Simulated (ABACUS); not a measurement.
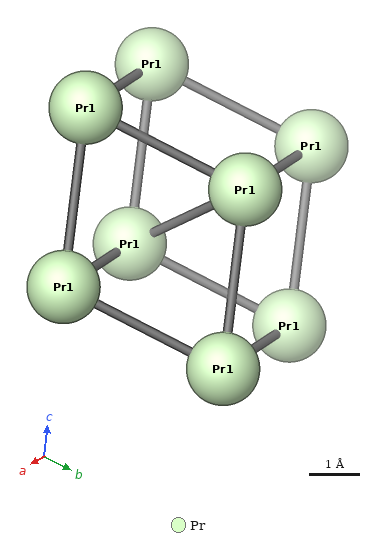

The structure as given in the input (ball-and-stick view of the cell of the calculation, seen slightly off an axis; atoms are numbered from 1 in the order of the input). Near neighbours in the crystal (not all of them lie inside the picture): Pr has 8 Pr at 3.63 Å.

**Geometry relaxation of Pr (part 1 of 2)**

Pr (Im-3m, 1 atom in the cell), computed with Kohn-Sham DFT of a periodic cell, PBE, PseudoDojo NC SR 0.4.1 PBE standard, lanthanides 3+ (f in core), no spin polarisation (ABACUS 3.10.1).

The structure derives from a Materials Project entry.

The input
```python
"""Relaxation by an ASE optimiser with ABACUS as a small file-based calculator."""
import re
import subprocess
import spglib
from ase import Atoms
import numpy as np
from ase.calculators.calculator import Calculator, all_changes
from ase.filters import FrechetCellFilter
from ase.io import read
from ase.optimize import LBFGS
from ase.stress import full_3x3_to_voigt_6_stress
from ase.units import Bohr, GPa

atoms = read("Pr.cif")
cell, frac, numbers = spglib.standardize_cell((atoms.cell[:], atoms.get_scaled_positions(), atoms.numbers), to_primitive=True, symprec=1e-4)
atoms = Atoms(numbers=numbers, cell=cell, scaled_positions=frac, pbc=True)  # the primitive cell
atoms = atoms[(-atoms.numbers).argsort(kind="stable")]  # ABACUS lists atoms element by element
pseudo = {'Pr': 'Pr.upf'}
orbital = {'Pr': 'Pr_confined-atom_8au_4s3p3d1f.orb'}
magmoms = None
kmesh = [8, 8, 8]
params = {
    'suffix': 'Pr',
    'calculation': 'scf',
    'basis_type': 'lcao',
    'pseudo_dir': './',
    'orbital_dir': './',
    'symmetry': 1,
    'dft_functional': 'pbe',
    'ecutwfc': 100,
    'pseudo_rcut': 10,
    'nspin': 1,
    'nbands': 10,
    'ks_solver': 'genelpa',
    'smearing_method': 'fd',
    'smearing_sigma': 0.00367493,
    'scf_thr': 1e-07,
    'scf_nmax': 100,
    'mixing_type': 'broyden',
    'mixing_beta': 0.7,
    'cal_force': 1,
    'cal_stress': 1,
    'out_mul': 1,
}


def write_input(atoms):
    symbols = atoms.get_chemical_symbols()
    elements = list(dict.fromkeys(symbols))
    lines = ["ATOMIC_SPECIES"] + [f"{e} {atoms.get_masses()[symbols.index(e)]:.4f} {pseudo[e]}" for e in elements]
    if orbital:
        lines += ["", "NUMERICAL_ORBITAL"] + [orbital[e] for e in elements]
    lines += ["", "LATTICE_CONSTANT", f"{1 / Bohr:.10f}", "", "LATTICE_VECTORS"]
    lines += [" ".join(f"{x:.10f}" for x in v) for v in atoms.cell]
    lines += ["", "ATOMIC_POSITIONS", "Direct"]
    for e in elements:
        lines += ["", e, "0.0", str(symbols.count(e))]
        for i, p in enumerate(atoms.get_scaled_positions(wrap=False)):
            if symbols[i] == e:
                mag = "" if magmoms is None else " mag " + " ".join(str(x) for x in (magmoms[i] if isinstance(magmoms[i], list) else [magmoms[i]]))
                lines.append(" ".join(f"{x:.10f}" for x in p) + " 1 1 1" + mag)
    open("STRU", "w").write("\n".join(lines) + "\n")
    open("KPT", "w").write("K_POINTS\n0\nGamma\n%d %d %d 0 0 0\n" % tuple(kmesh))
    open("INPUT", "w").write("INPUT_PARAMETERS\n" + "".join(f"{k:<20s}{v}\n" for k, v in params.items()))


class Abacus(Calculator):
    implemented_properties = ["energy", "free_energy", "forces", "stress"]

    def calculate(self, atoms=None, properties=("energy",), system_changes=all_changes):
        super().calculate(atoms, properties, system_changes)
        write_input(self.atoms)
        subprocess.run(['mpirun', '-np', '4', 'abacus'], check=True)
        log = open("OUT.Pr/running_scf.log").read()
        if "charge density convergence is achieved" not in log:
            raise RuntimeError("SCF not converged")
        rows = lambda title, n: np.array([l.split()[-3:] for l in log.split(title)[-1].split("\n")[2:2 + n]], float)
        energy = float(re.findall(r"FINAL_ETOT_IS (\S+)", log)[-1])
        stress = -rows("TOTAL-STRESS", 3) / 10 * GPa  # ABACUS prints kbar, compression positive
        self.results = dict(energy=energy, free_energy=energy, forces=rows("TOTAL-FORCE", len(self.atoms)), stress=full_3x3_to_voigt_6_stress(stress))


atoms.calc = Abacus()
opt = LBFGS(FrechetCellFilter(atoms), logfile="opt.log", trajectory="relax.traj")
print("optimiser converged:", opt.run(fmax=0.01, steps=60))
```

File Pr.cif
```
data_Pr
_cell_length_a 4.19474431
_cell_length_b 4.19474431
_cell_length_c 4.19474431
_cell_angle_alpha 90.00000000
_cell_angle_beta 90.00000000
_cell_angle_gamma 90.00000000
_space_group_name_H-M_alt 'Im-3m'
_space_group_name_Hall '-I 4 2 3'
_space_group_IT_number 229
loop_
_space_group_symop_operation_xyz
'x,y,z'
'-x,-y,-z'
'-y,x,z'
'y,-x,-z'
'-x,-y,z'
'x,y,-z'
'y,-x,z'
'-y,x,-z'
'x,-y,-z'
'-x,y,z'
'-y,-x,-z'
'y,x,z'
'-x,y,-z'
'x,-y,z'
'y,x,-z'
'-y,-x,z'
'z,x,y'
'-z,-x,-y'
'z,-y,x'
'-z,y,-x'
'z,-x,-y'
'-z,x,y'
'z,y,-x'
'-z,-y,x'
'-z,x,-y'
'z,-x,y'
'-z,-y,-x'
'z,y,x'
'-z,-x,y'
'z,x,-y'
'-z,y,x'
'z,-y,-x'
'y,z,x'
'-y,-z,-x'
'x,z,-y'
'-x,-z,y'
'-y,z,-x'
'y,-z,x'
'-x,z,y'
'x,-z,-y'
'-y,-z,x'
'y,z,-x'
'-x,-z,-y'
'x,z,y'
'y,-z,-x'
'-y,z,x'
'x,-z,y'
'-x,z,-y'
'x+1/2,y+1/2,z+1/2'
'-x+1/2,-y+1/2,-z+1/2'
'-y+1/2,x+1/2,z+1/2'
'y+1/2,-x+1/2,-z+1/2'
'-x+1/2,-y+1/2,z+1/2'
'x+1/2,y+1/2,-z+1/2'
'y+1/2,-x+1/2,z+1/2'
'-y+1/2,x+1/2,-z+1/2'
'x+1/2,-y+1/2,-z+1/2'
'-x+1/2,y+1/2,z+1/2'
'-y+1/2,-x+1/2,-z+1/2'
'y+1/2,x+1/2,z+1/2'
'-x+1/2,y+1/2,-z+1/2'
'x+1/2,-y+1/2,z+1/2'
'y+1/2,x+1/2,-z+1/2'
'-y+1/2,-x+1/2,z+1/2'
'z+1/2,x+1/2,y+1/2'
'-z+1/2,-x+1/2,-y+1/2'
'z+1/2,-y+1/2,x+1/2'
'-z+1/2,y+1/2,-x+1/2'
'z+1/2,-x+1/2,-y+1/2'
'-z+1/2,x+1/2,y+1/2'
'z+1/2,y+1/2,-x+1/2'
'-z+1/2,-y+1/2,x+1/2'
'-z+1/2,x+1/2,-y+1/2'
'z+1/2,-x+1/2,y+1/2'
'-z+1/2,-y+1/2,-x+1/2'
'z+1/2,y+1/2,x+1/2'
'-z+1/2,-x+1/2,y+1/2'
'z+1/2,x+1/2,-y+1/2'
'-z+1/2,y+1/2,x+1/2'
'z+1/2,-y+1/2,-x+1/2'
'y+1/2,z+1/2,x+1/2'
'-y+1/2,-z+1/2,-x+1/2'
'x+1/2,z+1/2,-y+1/2'
'-x+1/2,-z+1/2,y+1/2'
'-y+1/2,z+1/2,-x+1/2'
'y+1/2,-z+1/2,x+1/2'
'-x+1/2,z+1/2,y+1/2'
'x+1/2,-z+1/2,-y+1/2'
'-y+1/2,-z+1/2,x+1/2'
'y+1/2,z+1/2,-x+1/2'
'-x+1/2,-z+1/2,-y+1/2'
'x+1/2,z+1/2,y+1/2'
'y+1/2,-z+1/2,-x+1/2'
'-y+1/2,z+1/2,x+1/2'
'x+1/2,-z+1/2,y+1/2'
'-x+1/2,z+1/2,-y+1/2'
loop_
_atom_site_label
_atom_site_type_symbol
_atom_site_symmetry_multiplicity
_atom_site_Wyckoff_symbol
_atom_site_fract_x
_atom_site_fract_y
_atom_site_fract_z
_atom_site_occupancy
Pr1 Pr 2 a 0.0000000000 0.0000000000 0.0000000000 1
```

File INPUT
```
INPUT_PARAMETERS
suffix              Pr
calculation         scf
basis_type          lcao
pseudo_dir          ./
orbital_dir         ./
symmetry            1
dft_functional      pbe
ecutwfc             100
pseudo_rcut         10
nspin               1
nbands              10
ks_solver           genelpa
smearing_method     fd
smearing_sigma      0.00367493
scf_thr             1e-07
scf_nmax            100
mixing_type         broyden
mixing_beta         0.7
cal_force           1
cal_stress          1
out_mul             1
```

File STRU
```
ATOMIC_SPECIES
Pr 140.9077 Pr.upf

NUMERICAL_ORBITAL
Pr_confined-atom_8au_4s3p3d1f.orb

LATTICE_CONSTANT
1.8897261258

LATTICE_VECTORS
-2.0812105654 2.0812105654 2.0812105654
2.0812105654 -2.0812105654 2.0812105654
2.0812105654 2.0812105654 -2.0812105654

ATOMIC_POSITIONS
Direct

Pr
0.0
1
-0.0000000000 0.0000000000 0.0000000000 1 1 1
```

File KPT
```
K_POINTS
0
Gamma
8 8 8 0 0 0
```

Launch command:
```bash
OMP_NUM_THREADS=1 python run_abacus.py > log
```

What the program printed
```
ABACUS v3.10.1

               Atomic-orbital Based Ab-initio Computation at UStc

 ------------------------------------------------------------------------------------

 READING GENERAL INFORMATION
                           global_out_dir = OUT.Pr/
                           global_in_card = INPUT
                               pseudo_dir = ./
                              orbital_dir = ./
                                    DSIZE = 4
                                    GSIZE = 1

 READING UNITCELL INFORMATION
                                    ntype = 1
                  lattice constant (Bohr) = 1.88973
              lattice constant (Angstrom) = 1

 READING ATOM TYPE 1
                               atom label = Pr
                      L=0, number of zeta = 4
                      L=1, number of zeta = 3
                      L=2, number of zeta = 3
                      L=3, number of zeta = 1
             number of atom for this type = 1

                        TOTAL ATOM NUMBER = 1
DIRECT COORDINATES
    atom                   x                   y                   z     mag                  vx                  vy                  vz
taud_Pr1            0.0000000000        0.0000000000        0.0000000000  0.0000        0.0000000000        0.0000000000        0.0000000000

                          Volume (Bohr^3) = 243.335
                             Volume (A^3) = 36.0585

 Lattice vectors: (Cartesian coordinate: in unit of a_0)
             -2.08121            +2.08121            +2.08121
             +2.08121            -2.08121            +2.08121
             +2.08121            +2.08121            -2.08121
 Reciprocal vectors: (Cartesian coordinate: in unit of 2 pi/a_0)
                   +0           +0.240245           +0.240245
            +0.240245                  +0           +0.240245
            +0.240245           +0.240245                  +0
 The esolver type has been set to : ksdft_lcao

                PAO radial cut off (Bohr) = 10

 Read in pseudopotential file is Pr.upf
                     pseudopotential type = NC
          exchange-correlation functional = PBE
                 nonlocal core correction = 1
                        valence electrons = 11
                                     lmax = 3
                           number of zeta = 4
                     number of projectors = 7
                           L of projector = 0
                           L of projector = 0
                           L of projector = 1
                           L of projector = 1
                           L of projector = 2
                           L of projector = 2
                           L of projector = 3
     initial pseudo atomic orbital number = 10

 SETUP THE ELECTRONS NUMBER
            electron number of element Pr = 11
      total electron number of element Pr = 11
            AUTOSET number of electrons:  = 11
                           occupied bands = 6
                                   NLOCAL = 35
                                   NBANDS = 10
                                   NBANDS = 10
                                   NLOCAL = 35

%%%%%%%%%%%%%%%%%%%%%%%%%%%%%%%%%%%%%%%%%%%%%%%%%%%%%%%%%%%%%%%%%%%%%%%%%%%%%%%%%%%%%%%%%%%%%%%%%%%%%%%%%%
 Warning: the number of valence electrons in pseudopotential > 5 for Pr: [Xe] 4f3 6s2
 Pseudopotentials with additional electrons can yield (more) accurate outcomes, but may be less efficient.
 If you're confident that your chosen pseudopotential is appropriate, you can safely ignore this warning.
%%%%%%%%%%%%%%%%%%%%%%%%%%%%%%%%%%%%%%%%%%%%%%%%%%%%%%%%%%%%%%%%%%%%%%%%%%%%%%%%%%%%%%%%%%%%%%%%%%%%%%%%%%

 SETUP THE PLANE WAVE BASIS
 energy cutoff for charge/potential (unit:Ry) = 400
            fft grid for charge/potential = [ 45, 45, 45 ]
                        fft grid division = [ 3, 3, 3 ]
        big fft grid for charge/potential = [ 15, 15, 15 ]
                                     nbxx = 900
                                     nrxx = 24300

 SETUP PLANE WAVES FOR CHARGE/POTENTIAL
                    number of plane waves = 32997
                         number of sticks = 1399

 PARALLEL PW FOR CHARGE/POTENTIAL
     PROC   COLUMNS(POT)             PW
        1            350           8249
        2            350           8250
        3            349           8249
        4            350           8249
 --------------- sum -------------------
        4           1399          32997
                            number of |g| = 282
                                  max |g| = 36.1312
                                  min |g| = 0.115435

----------- Double Check Mixing Parameters Begin ------------
mixing_type: broyden
mixing_beta: 0.7
mixing_gg0: 1
mixing_gg0_min: 0.1
mixing_ndim: 8
----------- Double Check Mixing Parameters End ------------

 LATTICE VECTORS: (CARTESIAN COORDINATE: IN UNIT OF A0)
             -2.08121            +2.08121            +2.08121
             +2.08121            -2.08121            +2.08121
             +2.08121            +2.08121            -2.08121
                       right hand lattice = 1
                                   NORM_A = 3.60476
                                   NORM_B = 3.60476
                                   NORM_C = 3.60476
                           ALPHA (DEGREE) = 109.471
                           BETA  (DEGREE) = 109.471
                           GAMMA (DEGREE) = 109.471

 The lattice vectors have been changed (STRU_SIMPLE.cif)

(for optimal symmetric configuration:)
                             BRAVAIS TYPE = 2
                     BRAVAIS LATTICE NAME = 02. Cubic I (body-centered)
                                    ibrav = 2
                                    IBRAV = 2
                                  BRAVAIS = BODY CENTERED CUBIC
                       LATTICE CONSTANT A = 4.16242
Original cell was already a primitive cell.
                        ROTATION MATRICES = 48
              PURE POINT GROUP OPERATIONS = 48
                   SPACE GROUP OPERATIONS = 48
                              POINT GROUP = O_h
               POINT GROUP IN SPACE GROUP = O_h

 SETUP K-POINTS
                                    nspin = 1
                   Input type of k points = Monkhorst-Pack(Gamma)
                                   nkstot = 512
                       right hand lattice = 1
(for reciprocal lattice: )
                             BRAVAIS TYPE = 3
                     BRAVAIS LATTICE NAME = 03. Cubic F (face-centered)
                                    ibrav = 3
                       right hand lattice = 1
(for k-lattice: )
                             BRAVAIS TYPE = 3
                     BRAVAIS LATTICE NAME = 03. Cubic F (face-centered)
                                    ibrav = 3
                       right hand lattice = 1
                        ROTATION MATRICES = 48
                               nkstot_ibz = 29
K-POINTS REDUCTION ACCORDING TO SYMMETRY
     IBZ    DIRECT_X    DIRECT_Y    DIRECT_Z  WEIGHT  ibz2bz
       1  0.00000000  0.00000000  0.00000000  0.0020       0
       2 -0.12500000  0.12500000  0.00000000  0.0234       1
       3 -0.25000000  0.25000000  0.00000000  0.0234       2
       4 -0.37500000  0.37500000  0.00000000  0.0234       3
       5  0.50000000  0.50000000  0.00000000  0.0117       4
       6 -0.25000000  0.12500000  0.12500000  0.0469       9
       7 -0.12500000  0.37500000 -0.25000000  0.0938      10
       8  0.50000000  0.37500000  0.12500000  0.0938      11
       9  0.50000000  0.25000000  0.25000000  0.0469      18
      10  0.37500000  0.37500000  0.25000000  0.0469      19
      11 -0.12500000  0.37500000 -0.12500000  0.0156      73
      12  0.50000000  0.25000000  0.12500000  0.0469      74
      13  0.37500000  0.37500000  0.12500000  0.0234      75
      14 -0.12500000  0.12500000  0.12500000  0.0117      79
      15  0.37500000  0.25000000  0.25000000  0.0469      82
      16 -0.25000000  0.12500000  0.25000000  0.0469      86
      17 -0.37500000  0.37500000  0.12500000  0.0469      93
      18 -0.37500000  0.25000000  0.25000000  0.0469      94
      19  0.50000000  0.50000000  0.12500000  0.0234     100
      20  0.50000000  0.37500000  0.25000000  0.0938     101
      21  0.37500000  0.37500000  0.37500000  0.0156     109
      22  0.25000000  0.25000000  0.25000000  0.0039     146
      23  0.25000000  0.25000000 -0.25000000  0.0117     150
      24 -0.37500000  0.37500000  0.25000000  0.0469     157
      25  0.50000000  0.50000000  0.25000000  0.0234     164
      26  0.50000000  0.37500000  0.37500000  0.0469     165
      27 -0.37500000  0.37500000  0.37500000  0.0117     221
      28  0.50000000  0.50000000  0.37500000  0.0234     228
      29  0.50000000  0.50000000  0.50000000  0.0020     292

                               nkstot now = 29
[... K-POINTS DIRECT COORDINATES: 29 rows ...]

           k-point number in this process = 29
       minimum distributed K point number = 29
[... stars of the k points ...]

[... K-POINTS CARTESIAN COORDINATES: 29 rows ...]

[... K-POINTS DIRECT COORDINATES: 29 rows ...]

 SETUP PLANE WAVES FOR WAVE FUNCTIONS
     energy cutoff for wavefunc (unit:Ry) = 100
              fft grid for wave functions = [ 45, 45, 45 ]
                    number of plane waves = 6051
                         number of sticks = 451

 PARALLEL PW FOR WAVE FUNCTIONS
     PROC   COLUMNS(POT)             PW
        1            113           1514
        2            112           1511
        3            113           1513
        4            113           1513
 --------------- sum -------------------
        4            451           6051

 SET NONLOCAL PSEUDOPOTENTIAL PROJECTORS
 max number of nonlocal projetors among all species is 7

 -------------------------------------------
 SELF-CONSISTENT
 -------------------------------------------
```

Run time: the PBE cell relaxation behind this needed 11 s of wall time on 4 MPI ranks of Intel Xeon 6975P-C (Granite Rapids). The host was shared with other jobs.
